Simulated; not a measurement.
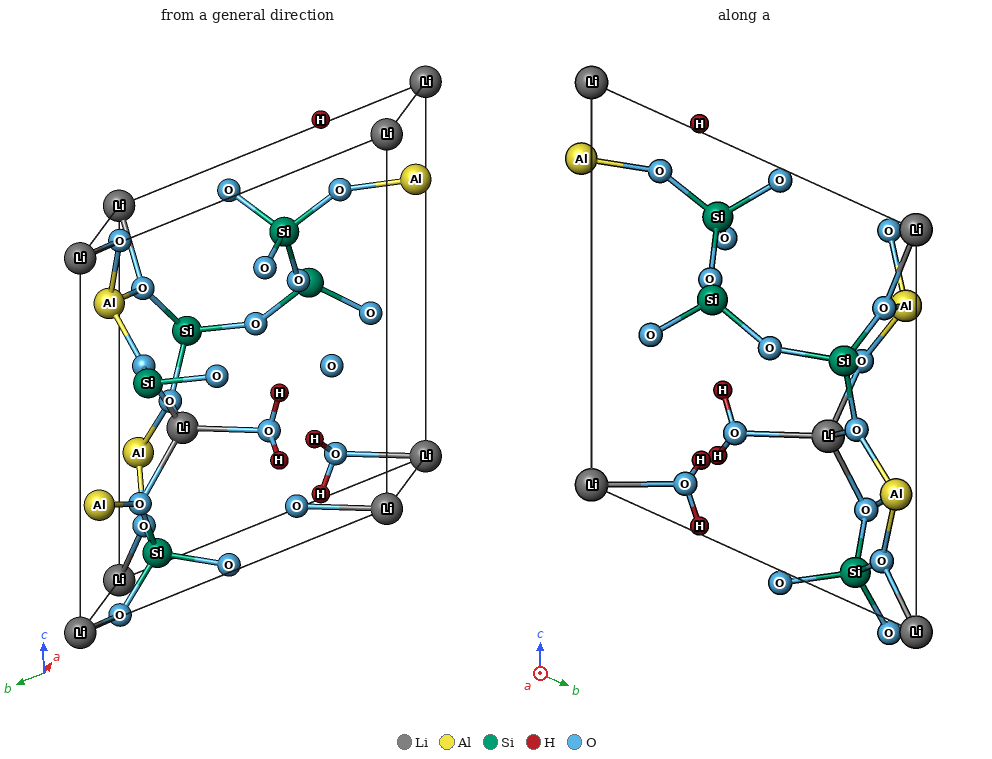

Structure drawing (ball-and-stick), viewed from a general direction and along the a axis. The unit cell is outlined; an atom on or near a face, edge or corner is repeated at each equivalent position.

Cell dimensions are a = 4.99 Å, b = 7.71 Å, c = 8.70 Å, α = 114.41°, β = 90.09°, γ = 90.05°.

The composition is LiAlSi$_{2}$H$_{2}$O$_{7}$.

**What lies around H?**

One O at about 1.0 Å.

**What is the topology of the bonding, in broad terms?**

The bonds build a three-dimensional framework.

The initial geometry was a structure listed in the Materials Project. Earlier steps of the study may have refined or changed the cell and positions. It was the input of a calculation with the program.

Run time: the run behind this (26 atoms in its input) needed 3 min of wall time on one thread of Intel Xeon at 2.5 GHz (Skylake/Cascade Lake), with a peak memory of 0.79 GiB. The host was shared, and the program was a development build.
